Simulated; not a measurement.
Phonon calculation of Ir

Ir (P6₃/mmc, 2 atoms in the cell), computed with DFT PBE, scalar-relativistic, plane waves, PAW, no spin polarisation.

The structure derives from a Materials Project entry. It belongs to a series of runs on one base structure; here: zone-centre phonons at 18 GPa. Figures and captions count atoms from 1; the log counts them from 0 in places.

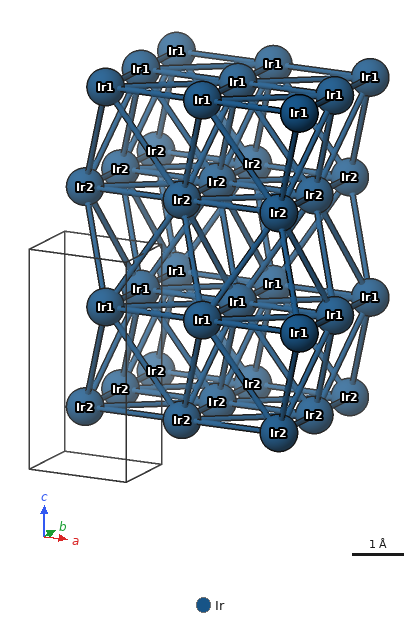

**Figure 1.** The structure (ball-and-stick view of the cell of the calculation, repeated 3 × 3 × 2, seen slightly off an axis; atoms are numbered from 1 in the order of the input).

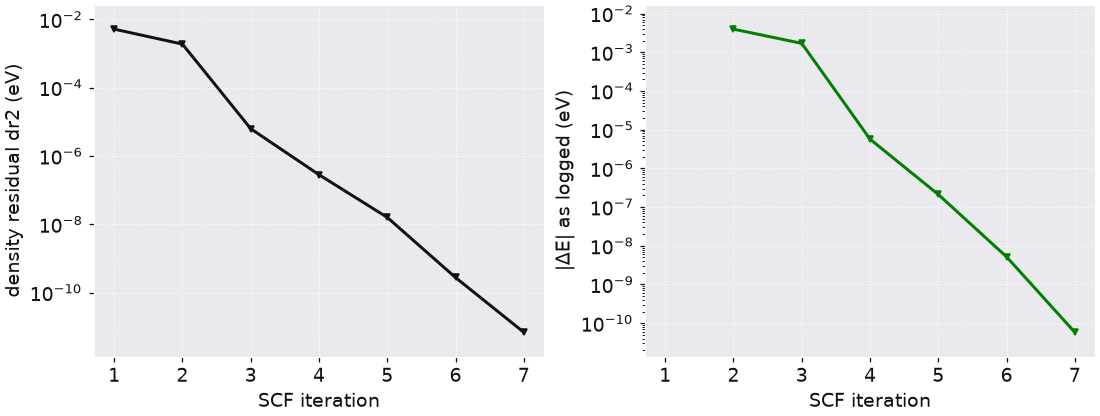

**Figure 2.** Convergence of the self-consistent field: density residual dr2 and size of the energy change against the SCF iteration. The residual falls at every step.

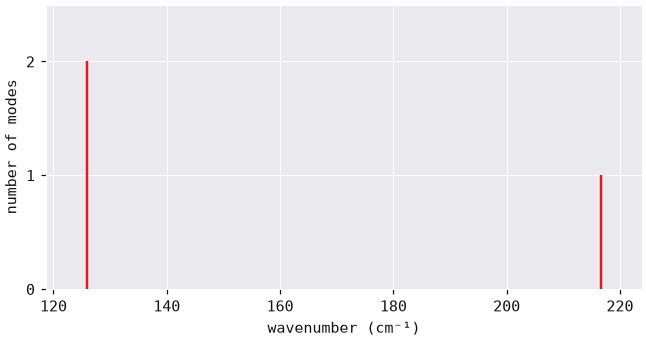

**Figure 3.** Optical phonons at the zone centre (no LO–TO term); neighbouring modes closer than 3 cm⁻¹ are counted in one stick. 3 modes from 126 to 217 cm⁻¹, none imaginary.

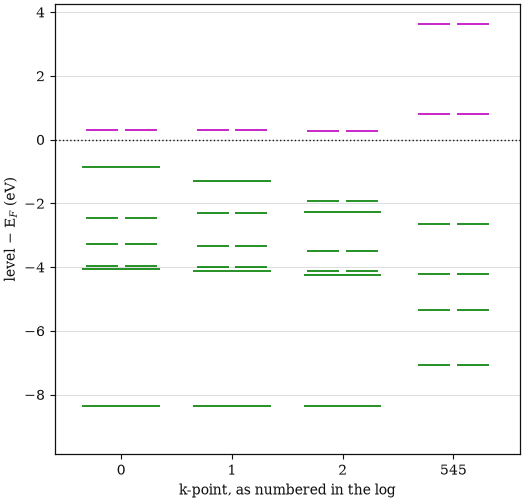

**Figure 4.** Kohn–Sham levels near the Fermi level (dotted) at the few k-points that the log prints; levels within 0.02 eV of each other stand side by side. The system is metallic on the full mesh.

The input that produced these results follows, with the program's output.

### The input
```yaml
crystal:
  lattice:
    - [2.7069196407, 0.0, 0.0]
    - [-1.3534598203, 2.3442611748, 0.0]
    - [0.0, 0.0, 4.3896380371]
  atoms:
    - { symbol: Ir, position: [0.6666666667, 0.3333333333, 0.75] }
    - { symbol: Ir, position: [0.3333333333, 0.6666666667, 0.25] }
basis:
  ecutwfc: 420
kpoints:
  mp_grid: { grid: [18, 18, 10] }
hamiltonian:
  xc: pbe
scf:
  occupations: { method: fermi_dirac, width: 0.15 }
output:
  eigenvalues: true
phonons:
  method: dfpt
  eigenvectors: true
```

Launch command:
```bash
dft run input.yaml --threads 1 --pin off --max-ram 3072MiB --backend cpu --events-out ev --progress --plain --runs-dir out
```

### What the program printed
```
zone centre: on kpoints.mp_grid the ground state, and the responses unless they are solved on pairs of k-points, stand on 546 of the mesh's 3240 k-points, reduced under 4 symmetry operations, with k and −k counted as one. Each operation leaves every solved displacement unchanged or reverses it
Engine: dft, x86_64-unknown-linux-gnu
Pseudopotentials: kind: paw
Pseudopotential: Ir, paw, valence charge 17, recommended cutoff 420 eV (normal), Ir.paw
Functional definition: PBE
  parameter kappa = 0.804
  parameter beta = 0.06672455060314922
  exchange = pbe_x(kappa = kappa, mu = beta*pi^2/3)
  correlation = pbe_c(beta = beta)
Crystal: 2 atoms, lattice volume = 27.855 Å³
Basis set: ecut = 420 eV, 549 PW (Γ), exchange–correlation on 40×40×60 points (8 copies of the dense FFT grid, shifted against one another)
Bands: 21, of which v1, the nominal top of the filled ones, is band 17 counted from 1 (16 counted from 0)
Symmetry: 24 space group operations
k-points: 546 of 3240 (irreducible under 4 space group operations, time reversal used)
Non-local potential: Ir, projectors of the file, l = 0: 3, l = 1: 2, l = 2: 2, l = 3: 1
PAW form: soft (Blöchl's): semilocal exchange-correlation on the pseudo side does not see the compensation charge
PAW one-centre angular grid: Ir, 590 points (default); XC on 64 Gauss nodes
Initial density: superposition of atomic densities (neutral atoms: chi_scale 0, normalization atom), corrected by the library's trained network
Initial wavefunctions: pseudopotential atomic-orbital guess
Functional: x = pbe(κ = 0.804, μ = 0.2195149727645171), c = pbe(β = 0.06672455060314922)
SCF iter   1: F=—  HF=-23870.481898 eV  |F-HF|=—  |Δ(HF+E_count)|=         —  Δρ=8.15e-3  dr2=5.19e-3  ethr=1.77e-3  ⟨swp⟩=4.6  Hψ=43531  notcnv=0
preconditioner: auto → none  [metal: Δε(μ)=0.011 eV  Ē_g=8.221 eV  σ=0.150 eV  W_gap=0.02  n_scr=8 (ndim 8)  ℏωp=29.8 eV  f_vac=0.000  D(μ)=2.24/eV (n_scr^D=22)  sad-step TF]
SCF iter   2: F=—  HF=-23870.485869 eV  |F-HF|=—  |Δ(HF+E_count)|=   3.97e-3  Δρ=4.81e-3  dr2=1.89e-3  ethr=1.53e-5  ⟨swp⟩=2.0  Hψ=19248  notcnv=0
SCF iter   3: F=—  HF=-23870.487566 eV  |F-HF|=—  |Δ(HF+E_count)|=   1.70e-3  Δρ=2.61e-4  dr2=6.30e-6  ethr=5.56e-6  ⟨swp⟩=2.0  Hψ=16274  notcnv=0
SCF iter   4: F=—  HF=-23870.487572 eV  |F-HF|=—  |Δ(HF+E_count)|=   5.70e-6  Δρ=4.08e-5  dr2=2.83e-7  ethr=1.85e-8  ⟨swp⟩=2.0  Hψ=16715  notcnv=0
SCF iter   5: F=—  HF=-23870.487571 eV  |F-HF|=—  |Δ(HF+E_count)|=   2.12e-7  Δρ=1.03e-5  dr2=1.59e-8  ethr=8.31e-10  ⟨swp⟩=2.0  Hψ=19052  notcnv=0
SCF iter   6: F=—  HF=-23870.487571 eV  |F-HF|=—  |Δ(HF+E_count)|=   5.19e-9  Δρ=1.93e-6  dr2=2.76e-10  ethr=4.68e-11  ⟨swp⟩=2.0  Hψ=16572  notcnv=0
SCF iter   7: F=-23870.487571 eV  HF=-23870.487571 eV  |F-HF|=3.64e-12  |Δ(HF+E_count)|=  5.82e-11  Δρ=2.60e-7  dr2=6.86e-12  ethr=1.00e-12  ⟨swp⟩=5.1  Hψ=52224  notcnv=0
SCF 1 converged in 7 iterations: F = -23870.487571 eV  dr2 = 6.86e-12
  greatest PAW one-centre occupation: 1.000 electrons in one spin orbital (limit 2), on the Ir atom at site 1 (counted from 0), in its partial waves of l = 0
DFPT response loops at Γ: preconditioner auto → Kerker (q_TF=auto, 2.820 Å⁻¹) (partly filled bands, converged f_vac=0.000); β = 1.00, the filter's whole step (`scf.mixing.beta` (0.50) is not read by the response loops under this deck's `scf.mixing.preconditioner`; to damp them name `kerker` or `kerker_dos`, under which they read `scf.mixing.beta`, and type it under 1.00, their step now; both keys bind the ground state too); Broyden in place of MSR1
SCF converged after 7 iterations
Free energy (F): -23870.487571 eV
Harris-Foulkes:  -23870.487571 eV  (|F-HF|=3.64e-12)
Internal energy: -23870.319994 eV  (E = F + TS)
E sigma→0 (E₀):  -23870.403783 eV
Entropy (-TS):   -0.167578 eV (-83.789 meV/atom)
Fermi energy:    26.457879 eV
--- Per-component energies (eV) ---
  E_band       = -149.034011
  E_kinetic    = 1249.114342
  E_local      = -2092.726534  (includes V_loc(G=0)·N_el)
  E_nonlocal   = 145.454160
  E_hartree    = 807.492080
  E_xc         = -537.092052
  E_vxc        = -601.765448  (∫ρ·V_xc dr)
  E_paw        = -18447.114984  (= ΣΔE_a)
  E_vpaw       = -464.094857  (= ΣTr[D̂ρ^β])
  E_aug_tail   = 0.000109  (compensation charges beyond the density's cutoff)
  E_ewald      = -4995.447114
  E_smearing   = -0.167578  (= −TS)
  E_closure    = 0.000000  (closes the sum)
  Σ components = -23870.487571   (vs F -23870.487571, Δ=0.00e0)
--- Band table (eV; the first three rows and the last of 546) ---
  k-point 0: bands = ["-66.5547", "-66.4811", "-23.8819", "-23.1454", "-23.1454", "-23.0310", "-23.0230", "-23.0230", "15.0452", "18.0853", "22.4046", "22.5028", "22.5028", "23.1831", "23.1831", "24.0118", "24.0118", "25.5826", "26.7505", "26.7505", "33.7083"]
  k-point 1: bands = ["-66.5529", "-66.4829", "-23.8619", "-23.1424", "-23.1424", "-23.0527", "-23.0260", "-23.0260", "15.1611", "18.0950", "22.3493", "22.4480", "22.4480", "23.1214", "23.1214", "24.1585", "24.1585", "25.1523", "26.7498", "26.7498", "34.2998"]
  k-point 2: bands = ["-66.5477", "-66.4881", "-23.8038", "-23.1338", "-23.1338", "-23.1156", "-23.0348", "-23.0348", "15.4988", "18.1037", "22.2005", "22.3458", "22.3458", "22.9590", "22.9590", "24.1707", "24.5274", "24.5274", "26.7203", "26.7203", "35.7746"]
  k-point 545: bands = ["-66.4721", "-66.4721", "-23.7250", "-23.7250", "-23.4021", "-23.4021", "-23.1932", "-23.1932", "19.3986", "19.3986", "21.1262", "21.1262", "22.2339", "22.2339", "23.7983", "23.7983", "27.2679", "27.2679", "30.0925", "30.0925", "36.3674"]
--- Phonons (Γ-DFPT): 2 representative perturbations + reference, on 546 of 3240 k-points (Σ response iterations 6) ---
  k mesh reduced under 4 symmetry operations, with k and −k counted as one. Each operation leaves every solved displacement unchanged or reverses it
  ASR residual: 5.123e-4 → 0.000e0 eV/Å²; symmetrization residual: 8.944e-10 eV/Å²
  ASR residual per site (eV/Å²): 5.12e-4 5.12e-4
  Γ frequencies (cm⁻¹): 0.00 0.00 0.00 125.88 125.88 216.66
  non-analytic LO–TO correction: not included (Born effective charges unavailable; polar crystals: no LO–TO splitting at Γ)
```

### Results in brief

| quantity | value |
| --- | --- |
| outcome | converged |
| space group (tolerance 0.01 Å) | P6₃/mmc (194) |
| electrons treated | 34 |
| free energy | −23870.4876 eV |
| Fermi energy | 26.458 eV |
| gap on the k-point mesh | none (metallic) |
| hardware | 1 thread of AMD EPYC (Zen 3), 64 GiB of memory available, shared host |
| wall time | 1.8 min |
| peak memory | 1.2 GiB |

### Remarks

Results are sensitive to the k-point mesh. Spin–orbit coupling is left out, which matters for Ir.
